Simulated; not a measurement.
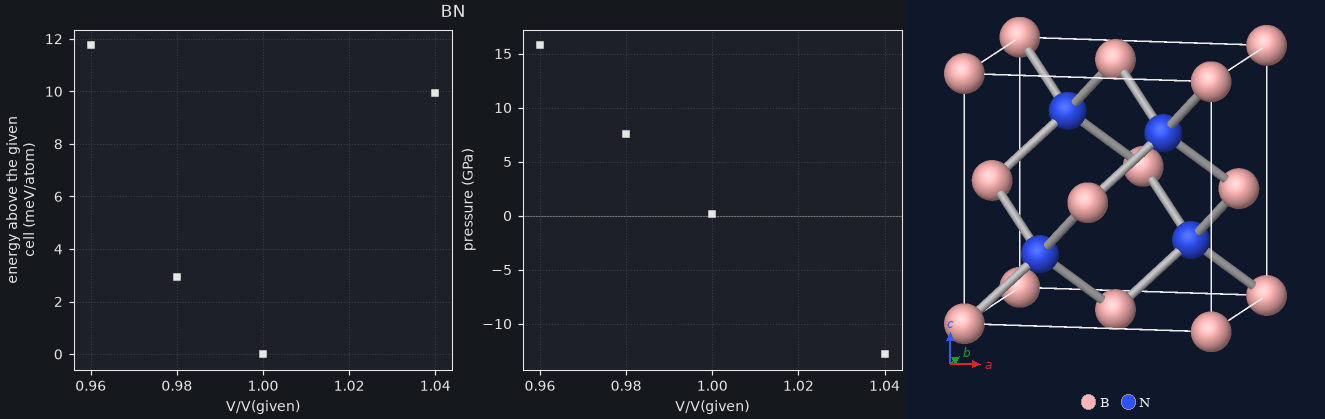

The figure shows the energy above the given cell and pressure against V/V(given) for BN, space group F-43m (No. 216). The conventional cell is drawn beside the plot.

Structure:
```cif
data_structure
_symmetry_space_group_name_H-M 'P 1'
_symmetry_Int_Tables_number 1
_cell_length_a 2.5786
_cell_length_b 2.5786
_cell_length_c 2.5786
_cell_angle_alpha 60.000
_cell_angle_beta 60.000
_cell_angle_gamma 60.000
_cell_volume 12.12
loop_
_atom_site_label
_atom_site_type_symbol
_atom_site_fract_x
_atom_site_fract_y
_atom_site_fract_z
_atom_site_occupancy
B1 B 0.00000 0.00000 0.00000 1
N1 N 0.75000 0.75000 0.75000 1
```

How it was computed, with an electronic-structure code: plane-wave density functional theory, PAW datasets, Gaussian smearing 0.05 eV: equation of state, the given zero-pressure cell scaled in volume with shape and atoms relaxed (as far as symmetry leaves them free). Level: BLYP, no spin polarisation. The state reached is without moments.

exact exchange fraction 0; fraction rule fixed; exchange screening 0 1/Å; wave cutoff 420 eV; k mesh 12×12×12.

V(given) is 6.06 Å³/atom.

The point at V/V(given) 1.02 is left out of the plot. What does the calculation give there?

```csv
V/V(given),energy above the given cell (meV/atom),pressure (GPa)
1.02,2.54,-6.64
```

Timing: 5 of the runs behind this (BLYP single point; inputs of 2 atoms) took 0.41 to 0.43 s of wall time each (median 0.42 s), on 4 threads of Arm Neoverse V1. Launch command: `dft run input.yaml --threads 4 --pin off --max-ram 8192MiB --backend cpu --events-out ev --progress --plain --runs-dir out`. The hosts were shared, so the times are rough. The program was a development build.
